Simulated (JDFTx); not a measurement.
# Geometry relaxation of BaF₂ (part 1 of 3)

BaF₂ (6 atoms in the cell), computed with Kohn-Sham DFT of a periodic cell, PBEsol, PseudoDojo-SR-PBEsol-0.4.1-standard, no spin polarisation (JDFTx 1.7.0 (patched build)).

The structure derives from a Materials Project entry.

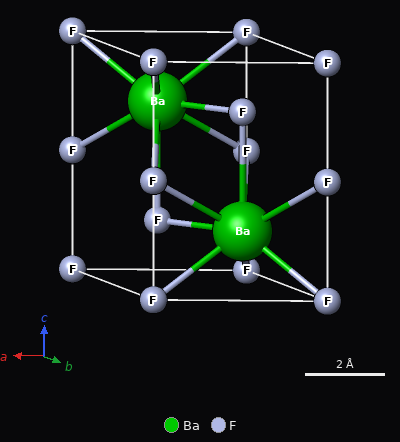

Fig. 1: The starting structure (ball-and-stick view of the cell of the calculation, seen at an oblique angle). An atom can appear more than once, as a periodic image.

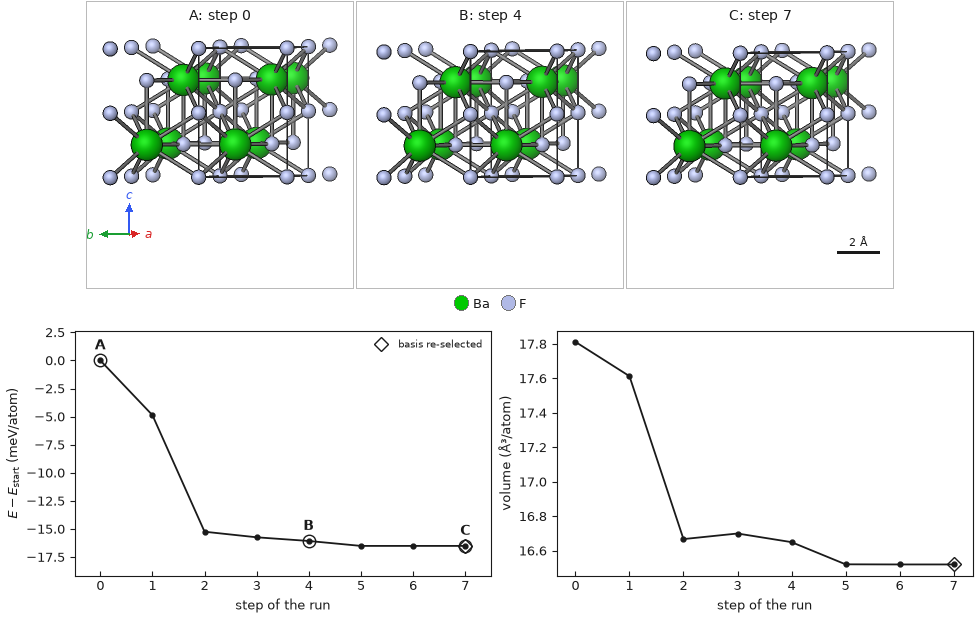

Fig. 2: Frames of the relaxation (ball-and-stick view of the cell of the calculation, repeated 2 × 2 × 1, seen at an oblique angle) above the curves, on which the letters mark them (steps are counted from 0).

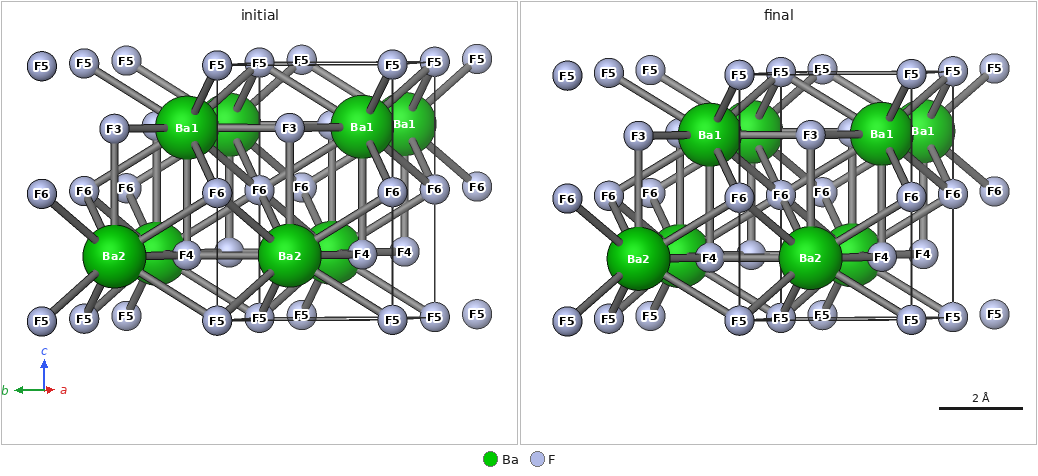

Fig. 3: Before (left) and after (right) the relaxation, at one scale (ball-and-stick view of the cell of the calculation, repeated 2 × 2 × 1, seen at an oblique angle). No atom moves by more than 0.005 Å relative to the cell. The drawn cell changes as follows: a = b 4.455 → 4.372 Å (−1.9 %), c 6.217 → 5.987 Å (−3.7 %); the volume changes by −7.3 %. Among the contacts that change: Ba1–F4 3.108 → 2.993 Å, Ba1–F5 3.005 → 2.935 Å, Ba1–F3 2.572 → 2.524 Å. The space group stays P6_3/mmc (No. 194). After 6 geometry steps the energy has fallen by 16.5 meV per atom. All forces vanish by symmetry, so only the cell relaxes. (Atoms are counted from 1 in the order of the input.)

The input and output of the run follow.

The input
```
lattice \
    8.4194677590    -4.2097338795     0.0000000000 \
    0.0000000000     7.2914729658     0.0000000000 \
    0.0000000000     0.0000000000    11.7478037072
coords-type Cartesian
ion Ba     4.2097338799     2.4304909883     8.8108527804 1
ion Ba    -0.0000000004     4.8609819774     2.9369509268 1
ion F     -0.0000000004     4.8609819774     8.8108527804 1
ion F      4.2097338799     2.4304909883     2.9369509268 1
ion F      0.0000000000     0.0000000000     0.0000000000 1
ion F      0.0000000000     0.0000000000     5.8739018536 1

ion-species pseudo/Ba.upf
ion-species pseudo/F.upf
elec-cutoff 42 336
elec-ex-corr gga-PBEsol
kpoint-folding 5 5 3
elec-smearing Fermi 0.0018374661
elec-n-bands 32
electronic-SCF nIterations 100 energyDiffThreshold 1e-09
electronic-minimize nIterations 30 energyDiffThreshold 1e-7
forces-output-coords Cartesian
lattice-minimize nIterations 40 energyDiffThreshold 1e-6

dump-name run.$VAR
dump End Ecomponents EigStats BandEigs Kpoints Forces Stress
```

Run as:
```bash
jdftx -c 2 -i BaF2.in -o BaF2.out
```

The program's output
```
*************** JDFTx 1.7.0 (patched build) ***************

Input parsed successfully to the following command list (including defaults):
[... the input with its defaults ...]

---------- Setting up symmetries ----------

Found 24 point-group symmetries of the bravais lattice
Found 24 space-group symmetries with basis
Applied RMS atom displacement 3.85861e-10 bohrs to make symmetries exact.

---------- Initializing the Grid ----------
R =
[      8.41947     -4.20973            0  ]
[            0      7.29147            0  ]
[            0            0      11.7478  ]
unit cell volume = 721.201
G =
[   0.746269   0.430858         -0  ]
[          0   0.861717          0  ]
[          0         -0   0.534839  ]
Minimum fftbox size, Smin = [  72  72  100  ]
Chosen fftbox size, S = [  72  72  100  ]

---------- Initializing tighter grid for wavefunction operations ----------
R =
[      8.41947     -4.20973            0  ]
[            0      7.29147            0  ]
[            0            0      11.7478  ]
unit cell volume = 721.201
G =
[   0.746269   0.430858         -0  ]
[          0   0.861717          0  ]
[          0         -0   0.534839  ]
Minimum fftbox size, Smin = [  52  52  72  ]
Chosen fftbox size, S = [  54  54  72  ]

---------- Exchange Correlation functional ----------
Initalized PBEsol GGA exchange.
Initalized PBEsol GGA correlation.

---------- Setting up pseudopotentials ----------
Width of ionic core gaussian charges (only for fluid interactions / plotting) set to 0

Reading pseudopotential file 'pseudo/Ba.upf':
  'Ba' pseudopotential, 'PBESOL' functional
  Generated using ONCVPSP code by D. R. Hamann
  10 valence electrons, 3 orbitals, 6 projectors, 1001 radial grid points, with lMax = 2
    5S    l: 0   occupation:  2.0   eigenvalue: -1.238581
    5P    l: 1   occupation:  6.0   eigenvalue: -0.688736
    6S    l: 0   occupation:  2.0   eigenvalue: -0.119319
  Core radius for overlap checks: 2.08 bohrs.

Reading pseudopotential file 'pseudo/F.upf':
  'F' pseudopotential, 'PBESOL' functional
  Generated using ONCVPSP code by D. R. Hamann
  7 valence electrons, 2 orbitals, 5 projectors, 832 radial grid points, with lMax = 2
    2S    l: 0   occupation:  2.0   eigenvalue: -1.092210
    2P    l: 1   occupation:  5.0   eigenvalue: -0.406148
  Core radius for overlap checks: 1.56 bohrs.

Initialized 2 species with 6 total atoms.

Folded 1 k-points by 5x5x3 to 75 k-points.

---------- Setting up k-points, bands, fillings ----------
Reduced to 10 k-points under symmetry.
Computing the number of bands and number of electrons
Calculating initial fillings.
nElectrons:  48.000000   nBands: 32   nStates: 10

----- Setting up reduced wavefunction bases (one per k-point) -----
average nbasis = 9374.093 , ideal nbasis = 9376.149

---------- Setting up ewald sum ----------
Optimum gaussian width for ewald sums = 2.654017 bohr.
Real space sum over 1089 unit cells with max indices [  5  5  4  ]
Reciprocal space sum over 2873 terms with max indices [  6  6  8  ]

---------- Allocating electronic variables ----------
Initializing wave functions:  linear combination of atomic orbitals
Note: number of bands (32) exceeds available atomic orbitals (26)
Ba pseudo-atom occupations:   s ( 2 2 )  p ( 6 )
F pseudo-atom occupations:   s ( 2 )  p ( 5 )
	FillingsUpdate:  mu: +0.460040517  nElectrons: 48.000000
LCAOMinimize: Iter:   0  F: -147.3499853785575056  |grad|_K:  6.893e-03  alpha:  1.000e+00
	FillingsUpdate:  mu: +0.413134502  nElectrons: 48.000000
LCAOMinimize: Iter:   1  F: -147.5351790246695600  |grad|_K:  1.337e-03  alpha:  5.292e-01  linmin: -3.337e-01  cgtest:  7.502e-01
LCAOMinimize: Encountered beta<0, resetting CG.
[... 8 lines of inner loops ...]
	FillingsUpdate:  mu: +0.407871566  nElectrons: 48.000000
LCAOMinimize: Iter:   6  F: -147.5404455591455530  |grad|_K:  3.447e-08  alpha:  5.392e-01  linmin:  1.768e-04  cgtest:  3.468e-02
LCAOMinimize: Encountered beta<0, resetting CG.
LCAOMinimize: Converged (|Delta F|<1.000000e-06 for 2 iters).

--------- Lattice Minimization ---------

-------- Electronic minimization -----------
Will mix electronic density at each iteration.
	FillingsUpdate:  mu: +0.407871566  nElectrons: 48.000000
	FillingsUpdate:  mu: +0.353837974  nElectrons: 48.000000
SCF: Cycle:  0   F: -147.439694240848780   dF: +1.008e-01   |Residual|: 6.523e-01   |deigs|: 1.450e-01
	FillingsUpdate:  mu: +0.300000000  nElectrons: 48.000000
SCF: Cycle:  1   F: -147.846275785090540   dF: -4.066e-01   |Residual|: 1.201e-01   |deigs|: 8.126e-02
	FillingsUpdate:  mu: +0.300000000  nElectrons: 48.000000
SCF: Cycle:  2   F: -147.854003362426624   dF: -7.728e-03   |Residual|: 4.039e-02   |deigs|: 1.072e-02
	FillingsUpdate:  mu: +0.300000000  nElectrons: 48.000000
SCF: Cycle:  3   F: -147.854155177972984   dF: -1.518e-04   |Residual|: 2.776e-02   |deigs|: 5.470e-03
	FillingsUpdate:  mu: +0.300000000  nElectrons: 48.000000
SCF: Cycle:  4   F: -147.854737690610335   dF: -5.825e-04   |Residual|: 1.001e-02   |deigs|: 2.335e-03
	FillingsUpdate:  mu: +0.300000000  nElectrons: 48.000000
SCF: Cycle:  5   F: -147.854826084804188   dF: -8.839e-05   |Residual|: 1.034e-03   |deigs|: 8.263e-04
	FillingsUpdate:  mu: +0.300000000  nElectrons: 48.000000
SCF: Cycle:  6   F: -147.854826197198122   dF: -1.124e-07   |Residual|: 1.373e-03   |deigs|: 1.262e-04
	FillingsUpdate:  mu: +0.300000000  nElectrons: 48.000000
SCF: Cycle:  7   F: -147.854826511558542   dF: -3.144e-07   |Residual|: 1.157e-03   |deigs|: 9.680e-05
	FillingsUpdate:  mu: +0.300000000  nElectrons: 48.000000
SCF: Cycle:  8   F: -147.854827471375586   dF: -9.598e-07   |Residual|: 8.549e-05   |deigs|: 1.309e-04
	FillingsUpdate:  mu: +0.300000000  nElectrons: 48.000000
SCF: Cycle:  9   F: -147.854827494580661   dF: -2.321e-08   |Residual|: 1.371e-04   |deigs|: 9.076e-06
	FillingsUpdate:  mu: +0.300000000  nElectrons: 48.000000
SCF: Cycle: 10   F: -147.854827493298558   dF: +1.282e-09   |Residual|: 1.425e-04   |deigs|: 5.757e-06
	FillingsUpdate:  mu: +0.300000000  nElectrons: 48.000000
SCF: Cycle: 11   F: -147.854827503372661   dF: -1.007e-08   |Residual|: 6.536e-05   |deigs|: 1.408e-05
	FillingsUpdate:  mu: +0.300000000  nElectrons: 48.000000
SCF: Cycle: 12   F: -147.854827506769766   dF: -3.397e-09   |Residual|: 6.141e-06   |deigs|: 8.900e-06
	FillingsUpdate:  mu: +0.300000000  nElectrons: 48.000000
SCF: Cycle: 13   F: -147.854827506899255   dF: -1.295e-10   |Residual|: 2.435e-06   |deigs|: 3.343e-06
	FillingsUpdate:  mu: +0.300000000  nElectrons: 48.000000
SCF: Cycle: 14   F: -147.854827506918667   dF: -1.941e-11   |Residual|: 3.617e-06   |deigs|: 2.876e-06
SCF: Converged (|Delta E|<1.000000e-09 for 2 iters).

Setting wave functions to eigenvectors of Hamiltonian
# Lattice vectors:
R =
[      8.41947     -4.20973            0  ]
[            0      7.29147            0  ]
[            0            0      11.7478  ]
unit cell volume = 721.201

# Strain tensor in Cartesian coordinates:
[            0            0            0  ]
[            0            0            0  ]
[            0            0            0  ]

# Stress tensor in Cartesian coordinates [Eh/a0^3]:
[  0.000158674            0            0  ]
[            0  0.000158674            0  ]
[            0            0  9.97883e-05  ]

# Ionic positions in cartesian coordinates:
ion Ba   4.209733879500000   2.430490988566667   8.810852780400001 1
ion Ba  -0.000000000000001   4.860981977166666   2.936950926800000 1
ion F  -0.000000000000001   4.860981977166666   8.810852780400001 1
ion F   4.209733879500000   2.430490988566667   2.936950926800000 1
ion F  -0.000000000000000  -0.000000000033333   0.000000000000001 1
ion F  -0.000000000000000  -0.000000000033333   5.873901853600000 1

# Forces in Cartesian coordinates:
force Ba  -0.000000000000000  -0.000000000000000   0.000000000000000 1
force Ba  -0.000000000000000  -0.000000000000000   0.000000000000000 1
force F   0.000000000000000   0.000000000000000   0.000000000000000 1
force F  -0.000000000000000   0.000000000000000   0.000000000000000 1
force F   0.000000000000000  -0.000000000000000  -0.000000000000000 1
force F   0.000000000000000   0.000000000000000   0.000000000000000 1

# Energy components:
   Eewald =     -113.4760442884616083
       EH =       36.1303930939977320
     Eloc =     -116.4264312772476586
      Enl =       -3.5065047519696053
      Exc =      -35.0678908858359719
 Exc_core =        7.0529036921241657
       KE =       77.4387469104742650
-------------------------------------
     Etot =     -147.8548275069186673

LatticeMinimize: Iter:   0  F: -147.854827506918667  |grad|_K:  1.975e-02

#--- Lowdin population analysis ---
# oxidation-state Ba +1.769 +1.769
# oxidation-state F -0.772 -0.772 -0.767 -0.767

-------- Electronic minimization -----------
Will mix electronic density at each iteration.
	FillingsUpdate:  mu: +0.300000000  nElectrons: 48.000000
	FillingsUpdate:  mu: +0.300000000  nElectrons: 48.000000
SCF: Cycle:  0   F: -147.855196185629666   dF: -7.436e-06   |Residual|: 3.624e-03   |deigs|: 1.691e-05
	FillingsUpdate:  mu: +0.300000000  nElectrons: 48.000000
SCF: Cycle:  1   F: -147.855206716807373   dF: -1.053e-05   |Residual|: 3.161e-04   |deigs|: 4.369e-04
	FillingsUpdate:  mu: +0.300000000  nElectrons: 48.000000
SCF: Cycle:  2   F: -147.855207001881098   dF: -2.851e-07   |Residual|: 1.566e-04   |deigs|: 1.777e-05
	FillingsUpdate:  mu: +0.300000000  nElectrons: 48.000000
SCF: Cycle:  3   F: -147.855207044492232   dF: -4.261e-08   |Residual|: 9.517e-05   |deigs|: 1.828e-05
	FillingsUpdate:  mu: +0.300000000  nElectrons: 48.000000
SCF: Cycle:  4   F: -147.855207055461676   dF: -1.097e-08   |Residual|: 1.670e-05   |deigs|: 1.368e-05
	FillingsUpdate:  mu: +0.300000000  nElectrons: 48.000000
SCF: Cycle:  5   F: -147.855207057420500   dF: -1.959e-09   |Residual|: 7.269e-06   |deigs|: 3.604e-06
	FillingsUpdate:  mu: +0.300000000  nElectrons: 48.000000
SCF: Cycle:  6   F: -147.855207057947041   dF: -5.265e-10   |Residual|: 1.135e-05   |deigs|: 2.912e-06
	FillingsUpdate:  mu: +0.300000000  nElectrons: 48.000000
SCF: Cycle:  7   F: -147.855207058185556   dF: -2.385e-10   |Residual|: 1.778e-06   |deigs|: 3.246e-06
SCF: Converged (|Delta E|<1.000000e-09 for 2 iters).

Setting wave functions to eigenvectors of Hamiltonian
LatticeMinimize: 	Wolfe criterion not satisfied: alpha: 1  (E-E0)/|gdotd0|: -0.973022  gdotd/gdotd0: 0.944693 (taking cubic step)

-------- Electronic minimization -----------
Will mix electronic density at each iteration.
	FillingsUpdate:  mu: +0.300000000  nElectrons: 48.000000
	FillingsUpdate:  mu: +0.300000000  nElectrons: 48.000000
SCF: Cycle:  0   F: -147.855857888814683   dF: -3.002e-05   |Residual|: 7.328e-03   |deigs|: 6.276e-05
	FillingsUpdate:  mu: +0.300000000  nElectrons: 48.000000
SCF: Cycle:  1   F: -147.855900431345958   dF: -4.254e-05   |Residual|: 6.647e-04   |deigs|: 8.805e-04
	FillingsUpdate:  mu: +0.300000000  nElectrons: 48.000000
SCF: Cycle:  2   F: -147.855901565330413   dF: -1.134e-06   |Residual|: 2.825e-04   |deigs|: 3.878e-05
	FillingsUpdate:  mu: +0.300000000  nElectrons: 48.000000
SCF: Cycle:  3   F: -147.855901699486935   dF: -1.342e-07   |Residual|: 1.724e-04   |deigs|: 3.121e-05
	FillingsUpdate:  mu: +0.300000000  nElectrons: 48.000000
SCF: Cycle:  4   F: -147.855901733581163   dF: -3.409e-08   |Residual|: 3.342e-05   |deigs|: 2.545e-05
	FillingsUpdate:  mu: +0.300000000  nElectrons: 48.000000
SCF: Cycle:  5   F: -147.855901740294144   dF: -6.713e-09   |Residual|: 1.486e-05   |deigs|: 4.906e-06
	FillingsUpdate:  mu: +0.300000000  nElectrons: 48.000000
SCF: Cycle:  6   F: -147.855901741972161   dF: -1.678e-09   |Residual|: 1.594e-05   |deigs|: 2.513e-06
	FillingsUpdate:  mu: +0.300000000  nElectrons: 48.000000
SCF: Cycle:  7   F: -147.855901742678356   dF: -7.062e-10   |Residual|: 2.744e-06   |deigs|: 5.934e-06
	FillingsUpdate:  mu: +0.300000000  nElectrons: 48.000000
SCF: Cycle:  8   F: -147.855901742806651   dF: -1.283e-10   |Residual|: 1.465e-06   |deigs|: 5.463e-06
SCF: Converged (|Delta E|<1.000000e-09 for 2 iters).
```

Cost: the PBEsol cell relaxation behind this (6 atoms in its input) needed 6.8 min (wall time) on 2 threads of Arm Neoverse V2. The host was shared with other jobs, which can slow a run.
